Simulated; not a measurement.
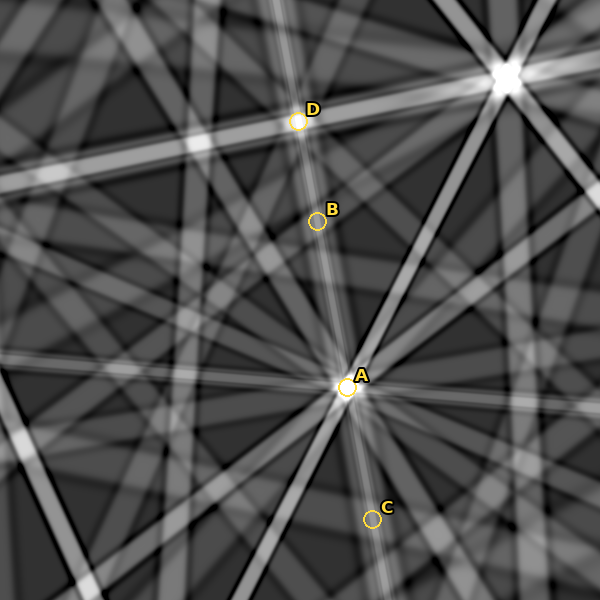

Simulated Kikuchi (electron backscatter) pattern at 30 kV: kinematic bands of width 2θ(Bragg) in gnomonic projection, seen from the camera side; the frame spans ±31° from its centre. Crystal: K₂ZrB₂O₆, space group R-3m (No. 166), a = 5.33 Å, c = 17.97 Å (hexagonal axes). Structure: the end point of a relaxation with DFT, PAW plane waves, pbe.

```json
{"atom": "Zr", "site": "3a", "symmetry": "-3m", "x": "0.0000", "y": "0.0000", "z": "0.0000"}
{"atom": "K", "site": "6c", "symmetry": "3m", "x": "0.0000", "y": "0.0000", "z": "0.2111"}
{"atom": "B", "site": "6c", "symmetry": "3m", "x": "0.3333", "y": "0.6667", "z": "0.0688"}
{"atom": "O", "site": "18h", "symmetry": ".m", "x": "0.1833", "y": "0.3666", "z": "0.0695"}
```

Pole A is [100] and pole B is [310].

### Index the poles C and D.

C is [3-10], 13.9° from A and 33.0° from B. D is [210], 30.0° from A and 10.9° from B.

Cost: the run behind this (11 atoms in its input) took 3.1 min of wall time on 2 threads (processor not recorded). The command was `dft run input.yaml --threads 2 --pin off --max-ram 2560MiB --backend cpu --events-out ev --progress --plain --runs-dir out`. The program was a development build.
